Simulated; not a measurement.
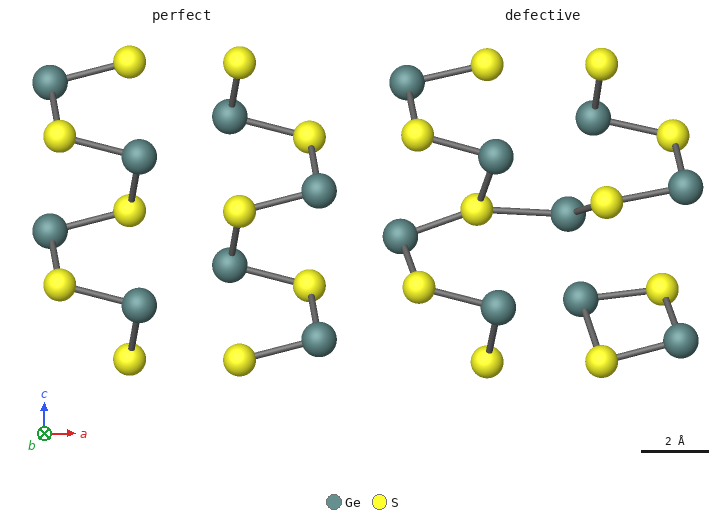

Left: perfect GeS. Right: the same region with one point defect, after relaxing the atoms in a supercell of 48 sites. Style: ball-and-stick. Shown: the atoms within 6.0 Å of one point, in a slice 4.2 Å thick across the line of sight, along the b axis.

Theory: DFT PBE, scalar-relativistic, plane waves, PAW. Set-up: plane-wave cutoff 420 eV; k-point mesh 2 × 2 × 2; occupations gaussian; smearing width 0.01 eV; mesh shifted by (0.5, 0.5, 0.5); no spin polarisation. The cell is small and the k-mesh coarse, so the numbers are rough. The axes drawn are those of the host's conventional cell.

**What kind of defect was made?**

An extra germanium atom is put between the host's atoms (an interstitial).

The charge state of the cell is 0.

**What does the relaxation do around it?**

The Ge atom starts with 3 S at 2.24 to 2.27 Å, 2 Ge at 2.33 to 2.45 Å around its place and ends with 3 S at 2.44 to 2.74 Å, 1 Ge at 2.58 Å. Of the host's atoms, a germanium atom moves furthest from its site, by 1.07 Å. The Ge atom itself moves 0.78 Å from where it was put. Relaxing the atoms from the host's sites lowers the energy by 2.88 eV. At a tolerance of 0.02 Å the relaxed supercell has space group Pm.

Limits of the set-up: layers or molecules are held without a dispersion correction, so any spacing between them is unreliable.

Wall time of the runs, where recorded: PBE single point (48 atoms), 6.7 s on 4 threads of Arm Neoverse V2; PBE relaxation (49 atoms), 5.7 min on 4 threads of Intel Xeon Platinum 8488C (Sapphire Rapids). Launch command: `dft run input.yaml --threads 4 --pin off --max-ram 10240MiB --backend cpu --events-out ev --progress --plain --runs-dir out`. Each time covers all that its run computed. The machines were shared with other jobs. The program was a development build.
